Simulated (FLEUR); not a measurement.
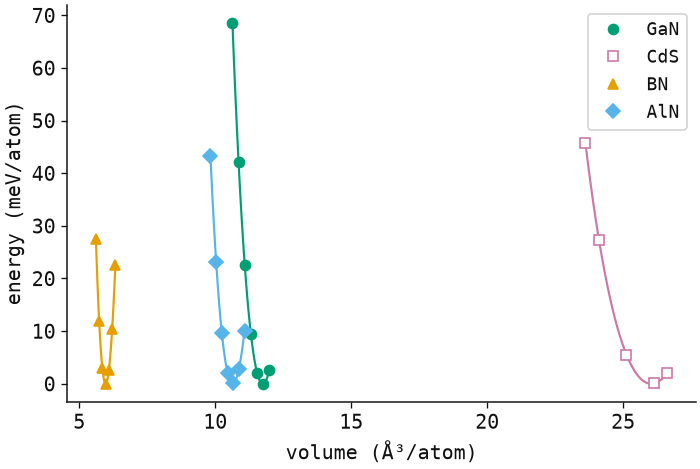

The plot gives the computed energy against volume, with one curve for each compound, for AlN, BN, CdS and GaN (all in space group P6_3mc (No. 186)).

Calculation (FLEUR MaX-R8.1 (later development tree)): all-electron LAPW DFT, no spin polarisation; energies at scaled volumes of the given cell, shape and fractions fixed, counted from the fit's minimum, third-order Birch-Murnaghan fit. Level: PBE.

```
       setting         value
   occupations   Fermi–Dirac
smearing width       0.05 eV
    potentials  all electron
```

Settings that differ: GaN: k mesh 10×10×5; CdS: k mesh 7×7×4; BN: k mesh 12×12×6; AlN: k mesh 10×10×6.

### Order the curves by fitted equilibrium volume, smallest first.

BN 5.970, AlN 10.642, GaN 11.747, CdS 26.036 Å³/atom.

### Order the curves by fitted bulk modulus, smallest first.

CdS 50.4, GaN 175.6, AlN 193.6, BN 371.7 GPa.

Note: the atomic fractions, and in a volume scan the shape, are frozen while scaling, which makes layered, chain and framework solids too stiff.
